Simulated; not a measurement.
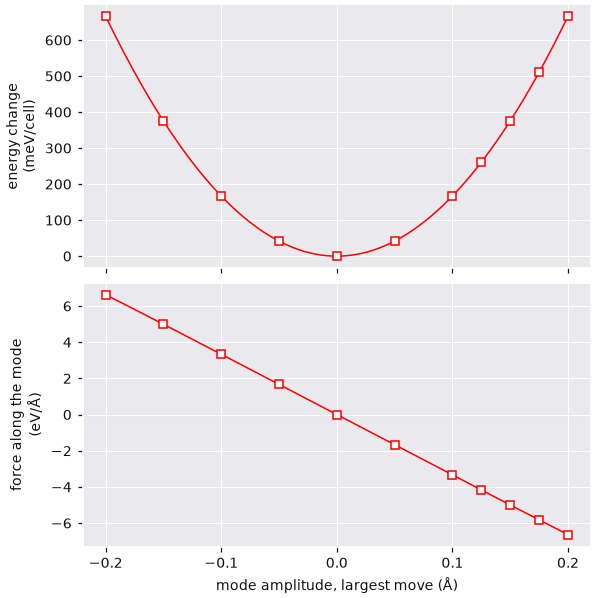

Plotted: energy change and force along the mode against mode amplitude for AlCo, space group Pm-3m (No. 221).

Structure:
```yaml
crystal:
  lattice:
    - [-2.82259, 0.00000, 0.00000]
    - [0.00000, 2.82259, 2.82259]
    - [0.00000, 2.82259, -2.82259]
  atoms:
    - { symbol: Al, position: [0.00000, 0.00000, 0.00000] }
    - { symbol: Al, position: [0.00000, 0.50000, 0.50000] }
    - { symbol: Co, position: [0.50000, 0.50000, 0.00000] }
    - { symbol: Co, position: [0.50000, 0.00000, 0.50000] }
```

Displacement pattern for amplitude 1 (x, y, z for each atom, in the order of the cell):
| atom | x | y | z |
| --- | --- | --- | --- |
| Al1 | 0.00 | 0.00 | 1.00 |
| Al2 | 0.00 | 0.00 | 1.00 |
| Co3 | 0.00 | 0.00 | −0.46 |
| Co4 | 0.00 | 0.00 | −0.46 |

How it was computed, with an electronic-structure code: a normal mode of the cell frozen into a crystal at growing amplitude, by plane-wave density functional theory with PAW datasets, free energies less that of the undisturbed cell; scalar-relativistic. Level: PBEsol, no spin polarisation.

| setting | value |
| --- | --- |
| wave cutoff | 420 eV |
| k mesh | 22×16×16 |
| occupations | Gaussian |
| smearing width | 0.15 eV |
| k shift | (0, 0, 0) (mesh steps) |
| start | relaxed |

The points at mode amplitude −0.15, −0.05, 0.1 and 0.2 follow from computed ones by symmetry.

Is the given structure stable along this path?

Yes: the energy rises on both sides of the starting structure, which is therefore a minimum along this path.

How does the force along the mode vary with mode amplitude?

It falls from 6.6 eV/Å at mode amplitude −0.200 Å to −6.6 eV/Å at 0.200 Å, and changes sign near 0.000 Å.

Note: no spin polarisation, a magnetic state may lie lower.

The computed values:

```
mode amplitude, largest move (Å)  energy change (meV/cell)  force along the mode (eV/Å)
                          -0.200                     666.2                          6.6
                          -0.150                     375.4                          5.0
                          -0.100                     167.0                          3.3
                          -0.050                      41.8                          1.7
                           0.000                       0.0                          0.0
                           0.050                      41.8                         -1.7
                           0.100                     167.0                         -3.3
                           0.125                     260.9                         -4.2
                           0.150                     375.4                         -5.0
                           0.175                     510.6                         -5.8
                           0.200                     666.2                         -6.6
```

Time and hardware: 7 of the runs behind this (PBEsol single point; inputs of 4 atoms) needed 20 to 75 s of wall time each (median 46 s), on 2 threads of Intel Xeon Platinum 8259CL (Skylake/Cascade Lake). Launch command: `dft run input.yaml --threads 2 --pin off --max-ram 5120MiB --backend cpu --events-out ev --progress --plain --runs-dir out`. The hosts were shared with other jobs. The program was a development build.
